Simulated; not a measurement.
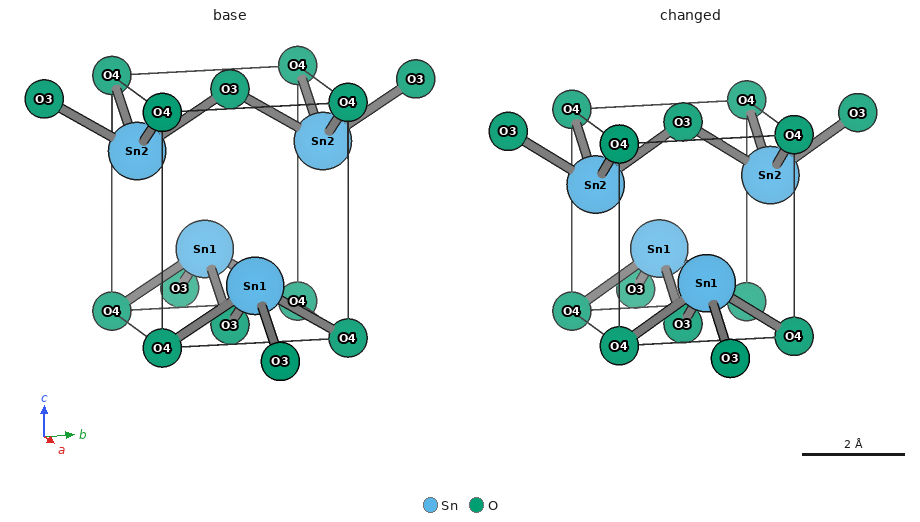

Left: a crystal of SnO (set up in P4/nmm). Right: the same structure after one change, at the same scale. The picture is a ball-and-stick view of the cell of the calculation, seen slightly off an axis.

The calculation used DFT PBEsol, scalar-relativistic, plane waves, PAW. (plane-wave cutoff 420 eV; k-point mesh 12 × 12 × 10; occupations gaussian; smearing width 0.1 eV; no spin polarisation)

The crystal is put under a hydrostatic pressure of 25 GPa. Cell and atoms are relaxed at that pressure.

What does the change do?

Answer. Energy change: +226 meV per atom. The pressure goes from 0.0 to 25.0 GPa. It is metallic before and after. The drawn cell changes as follows: a = b 3.805 → 3.581 Å (−5.9 %), c 4.753 → 4.071 Å (−14.4 %); the volume changes by −24.2 %. The largest moves relative to the cell, 0.18 Å, are those of Sn1 and Sn2. Sn2 goes along −c. O stays in place. Near-neighbour distances before and after: O–Sn 2.224 → 2.137 Å. The space group stays P4/nmm (No. 129).

Limits of the set-up: without a dispersion correction the spacing of layers or molecules that only dispersion holds together is unreliable.

Time and hardware: of two of the runs behind this (inputs of 4 atoms), the shorter took 37 s of wall time and the longer 1.7 min, on one thread of Arm Neoverse V1 or Arm Neoverse V2. Among them: PBEsol cell relaxation, 37 s. The hosts were shared with other jobs. The program was a development build.
